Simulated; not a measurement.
# TmS: what the fields show

```
Tm S
1.0
     5.40675    0.00000    0.00000
     0.00000    5.40675    0.00000
     0.00000    0.00000    5.40675
Tm S
4 4
Direct
  0.50000 0.00000 0.00000
  0.00000 0.50000 0.00000
  0.00000 0.00000 0.50000
  0.50000 0.50000 0.50000
  0.00000 0.00000 0.00000
  0.50000 0.50000 0.00000
  0.50000 0.00000 0.50000
  0.00000 0.50000 0.50000
```

Space group Fm-3m; a structure from a database of computed crystals, not necessarily the ambient phase; computed pressure about 7 GPa in this cell; the SCF solution may not be the lowest one; no Hubbard U on the f states and no spin–orbit coupling; the program warned that an open shell was started evenly filled; spin-polarised.

The calculation used an electronic-structure code, the program Kohn-Sham DFT of a periodic cell, PBE, built-in PAW.

Core electrons are frozen (PAW), and the valence fields are smoothed inside the atomic spheres.

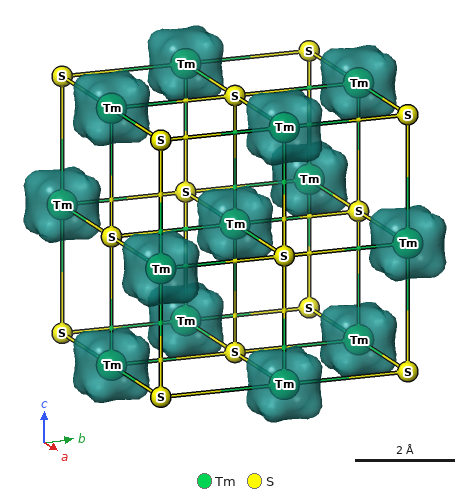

Figure 1. Isosurfaces of the magnetisation density (up minus down) at +0.06 (teal) and −0.06 e/Å³ (pink), seen slightly off an axis. Sticks mark near contacts.

Q: Describe the spin distribution.

A: The spin density sits on Tm: +1.2 μB (×4) in one cell of 8 atoms: parallel moments, as they must be, since the calculation's own cell holds one magnetic site. The cell of the calculation (2 atoms) carries 1.2 μB of net spin moment. Only one sign reaches the isovalue.

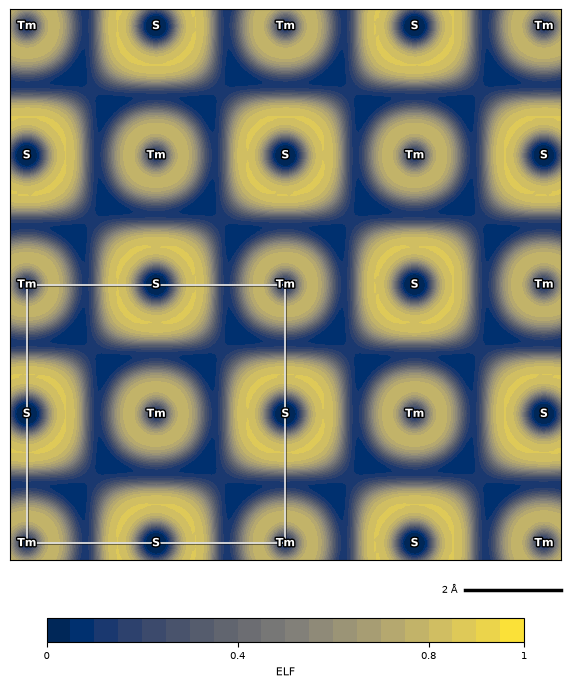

Figure 2. Electron localisation function on the (001) plane of the conventional cell.

Q: Interpret the plot.

A:
- The section cuts through Tm and S sites.
- Tm–S (2.70 Å): the ELF peaks at about 0.85 in the valence shell of S, 0.8 Å from its nucleus, and is about 0.20 at the midpoint (no localised pair shows between them).
- The features right at Tm lie inside the PAW spheres, where the map follows smoothed inner orbitals and isn't to be read closely.

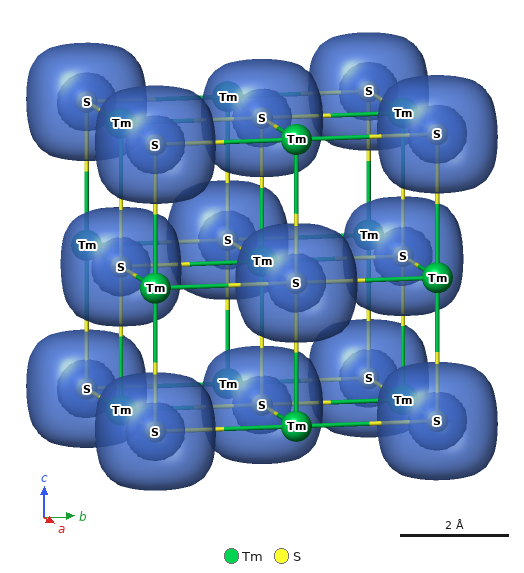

Figure 3. Isosurface of the ELF at 0.7 (blue), seen slightly off an axis. Only the valence region is drawn (cores and ρ < 0.01 e/Å³ removed). Sticks mark near contacts.

Q: Identify the bonds, lone pairs and shells in this picture.

A: At this value the surface marks out four regions wrapped around S (the valence shell of each), counted in one cell of 8 atoms. Any copies at cell faces, edges or corners count once.

Time and hardware: the PBE single point behind this (2 atoms in its input) took 7.9 s of wall time on 2 threads of Arm Neoverse V2, with a peak memory of 0.35 GiB. Command: `dft run input.yaml --threads 2 --pin off --max-ram 5120MiB --backend cpu --events-out ev --progress --plain --runs-dir out`. The host was shared, so the time is rough. The program was a development build.
